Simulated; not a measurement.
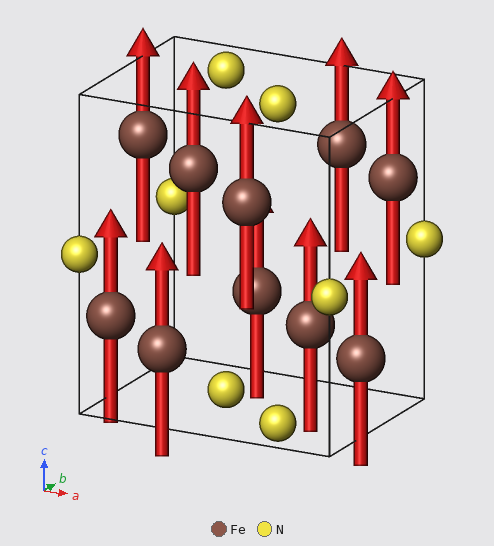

Spheres-only representation of a periodic structure, projected slightly off an axis. Thin lines show the simulation cell, with boundary atoms drawn in all their periodic places. Arrows are the site magnetic moments above 0.25 μB (those induced on non-metal atoms are left out); longer means larger, and red and blue are up and down (without spin-orbit coupling the axis itself is arbitrary).

This is the state reached for Fe₂N. Setup: unnamed code, DFT PBE, scalar-relativistic, plane waves, PAW; a kinetic-energy cutoff of 420 eV, k-mesh 12×12×10, Gaussian smearing of 0.1 eV, collinear spins.

**Characterise the magnetic order.**

Ferromagnetic (within this cell). Site moments: 6 Fe +1.4 μB. The net spin moment of the whole cell is 8.8 μB, including what lies between the atoms and on sites without an arrow.

The structure was taken from a structure as deposited in the Crystallography Open Database. It is drawn as it came out of a relaxation with the program, DFT PBE, scalar-relativistic, plane waves, PAW.

Run time: the PBE cell relaxation behind this (9 atoms in its input) took 14 min of wall time on one thread of Intel Xeon Platinum 8259CL (Skylake/Cascade Lake), with a peak memory of 1.5 GiB. The host was shared, so the time is rough. The program was a development build.
